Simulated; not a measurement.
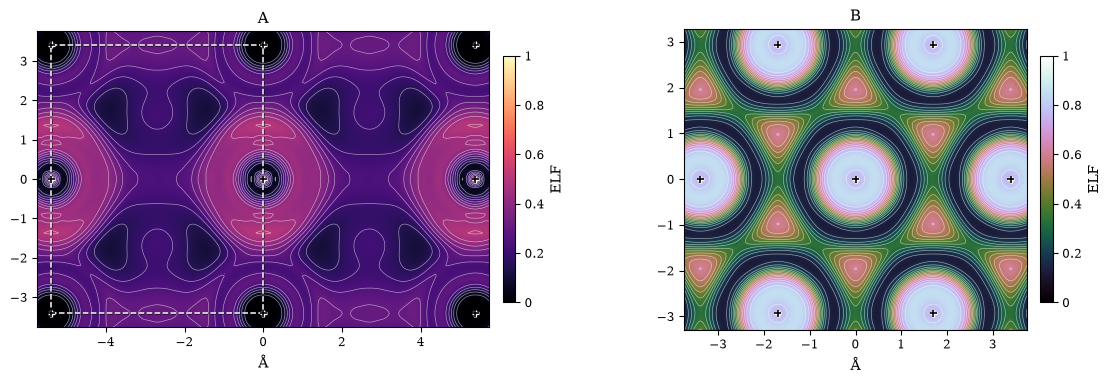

The ELF of 2 systems, each on a plane through atoms (crosses mark nuclei in the plane).

Computed with DFT r2SCAN, scalar-relativistic, plane waves, PAW.

System 1: In$_{2}$Bi, the (100) plane of the conventional cell. Space group P6₃/mmc; changed on purpose from its base cell (biaxial strain in the a-b plane, c and atoms relaxed: -4.5 %).

```
CELL_PARAMETERS angstrom
5.38739 0.00000 0.00000
-2.69370 4.66562 0.00000
0.00000 0.00000 6.82254
ATOMIC_POSITIONS crystal
In 0.00000 0.00000 0.00000
In 0.00000 0.00000 0.50000
In 0.33333 0.66667 0.75000
In 0.66667 0.33333 0.25000
Bi 0.33333 0.66667 0.25000
Bi 0.66667 0.33333 0.75000
```

System 2: Hf, the (111) plane of the conventional cell. Space group Fm-3m; changed on purpose from its base cell (strain +0.080 along x and y, +0.080 along z, atoms carried along); computed pressure about −16 GPa in this cell.

```yaml
crystal:
  lattice:
    - [4.79520, 0.00000, 0.00000]
    - [0.00000, 4.79520, 0.00000]
    - [0.00000, 0.00000, 4.79520]
  atoms:
    - { symbol: Hf, position: [0.00000, 0.00000, 0.00000] }
    - { symbol: Hf, position: [0.50000, 0.50000, 0.00000] }
    - { symbol: Hf, position: [0.50000, 0.00000, 0.50000] }
    - { symbol: Hf, position: [0.00000, 0.50000, 0.50000] }
```

Q: Match each panel to its system.

A: Panel A is system 1, In$_{2}$Bi: the plane holds In and Bi. In–Bi (3.41 Å): the ELF is about 0.40 at the midpoint: no shared electron pair shows on this line. Panel B is system 2, Hf: the plane holds Hf. Hf–Hf (3.39 Å): the ELF is about 0.35 at the midpoint.

Wall time of the runs: r2SCAN single point, 19 s on one thread of Arm Neoverse V1; r2SCAN cell relaxation (6 atoms), 3.6 min on one thread of Arm Neoverse V2. Launch command: `dft run input.yaml --threads 1 --pin off --max-ram 2560MiB --backend cpu --events-out ev --progress --plain --runs-dir out`. The times give a sense of scale, and aren't a controlled comparison. The hosts were shared, and the program was a development build.
